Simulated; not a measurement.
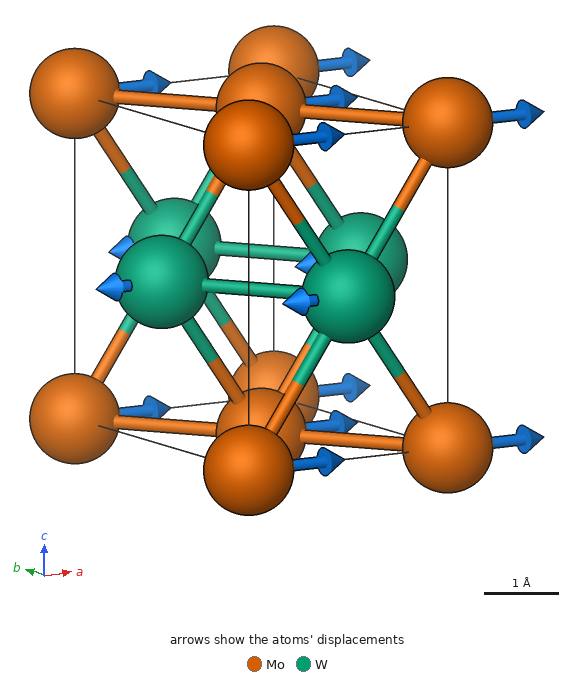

One vibrational mode of solid MoW at the zone centre. The blue arrows are the displacements of the atoms (eigenvector over the root of the mass), of arbitrary overall length and sign. The picture is a ball-and-stick view of the conventional cell (2 times the calculation's cell), seen from a free direction. Lengths and directions refer to the drawn axes.

Method: DFT PBE, scalar-relativistic, plane waves, PAW. (plane-wave cutoff 420 eV; k-point mesh 24 × 24 × 12; occupations fermi dirac; smearing width 0.15 eV; no spin polarisation)

The frequencies depend somewhat on the k-mesh and the smearing.

**Describe the mode and give its frequency.**

This is the B₃u mode at 4.16 THz, the lowest optical level, infrared-active by symmetry. The Mo sublattice moves against the W sublattice, along a; the kinetic energy is shared as Mo 66 %, W 34 %. In this calculation the crystal has no gap, so free carriers would screen its infrared response.

Run time: a run of the PBE phonon calculation behind this needed 7.9 min on one thread of Arm Neoverse V2, with a peak memory of 1.6 GiB. The host was shared, so the time is rough. The program was a development build.
